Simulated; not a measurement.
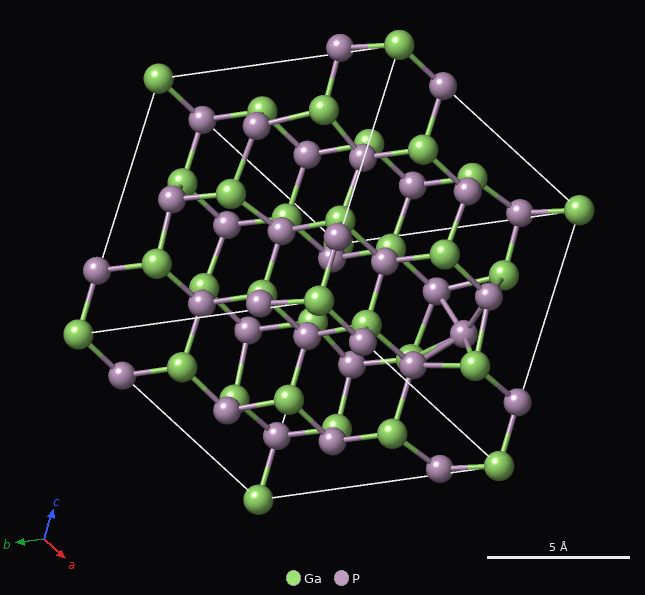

Ball-and-stick drawing of the structure, looking from a general direction. The wireframe shows the simulation cell. Cell: a = 9.535 Å, b = 9.535 Å, c = 9.535 Å, α = 109.47°, β = 109.47°, γ = 109.47°.

- The material is Ga16P17.
- The cell comprises 1 formula unit: 16 Ga, 17 P.

The cell started as a structure listed in the Materials Project, repeated into a supercell with a point defect put in. The atoms were relaxed in a fixed cell with DFT PBE, scalar-relativistic, plane waves, PAW.

The PBE relaxation behind this (33 atoms in its input) needed 3.2 min of wall time on 4 threads of Arm Neoverse V1, with a peak memory of 2.3 GiB. The host was shared with other jobs. The program was a development build.
